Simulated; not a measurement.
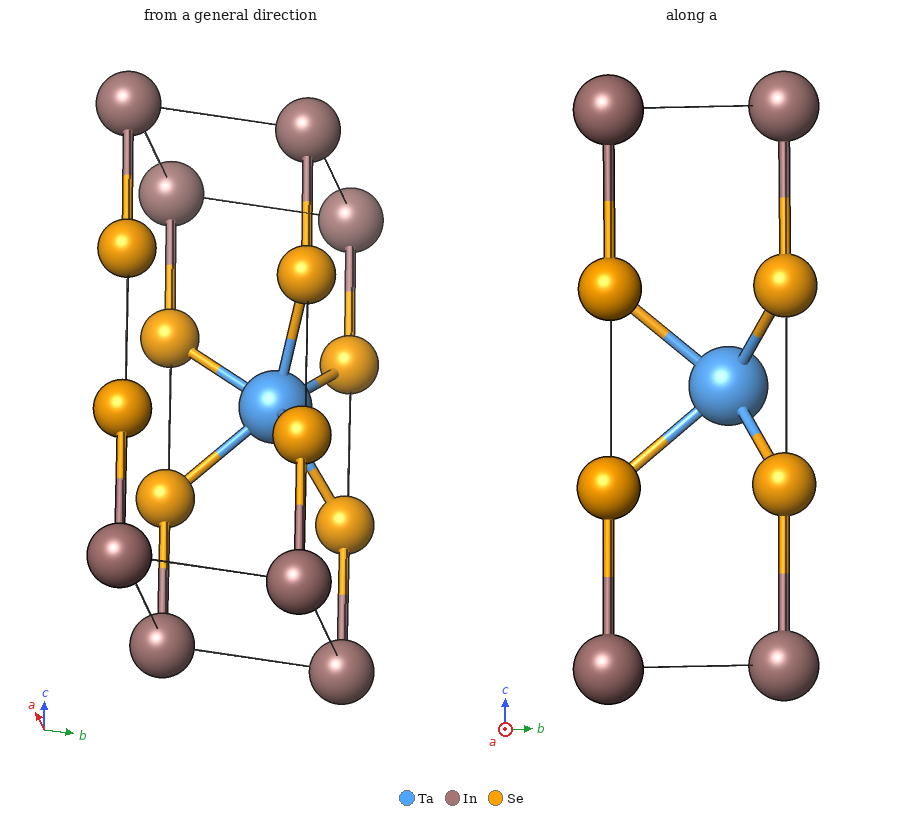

Ball-and-stick representation of a periodic structure, projected from a general direction and along the a axis. The frame is the unit cell; atoms at its boundary are shown with their periodic copies.

The cell is given by a = 3.377 Å, b = 3.353 Å, c = 9.244 Å, α = 88.93°, β = 90.12°, γ = 120.14°.

The bonds drawn are In–Se up to 3.41 Å, Se–Ta up to 3.15 Å (cut-off distances).

**Count the atoms and give the formula.**

TaInSe2. The cell holds 1 Ta, 1 In, 2 Se, counting shared atoms by their share.

**What are the neighbours of Ta?**

Six Se in a trigonal prismatic arrangement at about 2.5 to 2.6 Å. Some metal-metal contacts may not be counted.

**How do the bonded atoms link up through the crystal?**

The bonds build a three-dimensional framework.

Origin of the cell: a structure listed in the Materials Project. The cell was then strained or its atoms displaced on purpose. It went into a calculation with the program.

At this level of theory the cell isn't at rest (compressed, at 7 GPa and force components up to 0.9 eV/Å), so its distances can differ from those at equilibrium, the more so the softer the solid.

The PBE single point behind this (4 atoms in its input) took 68 s of wall time on one thread (processor not recorded). The program was a development build.
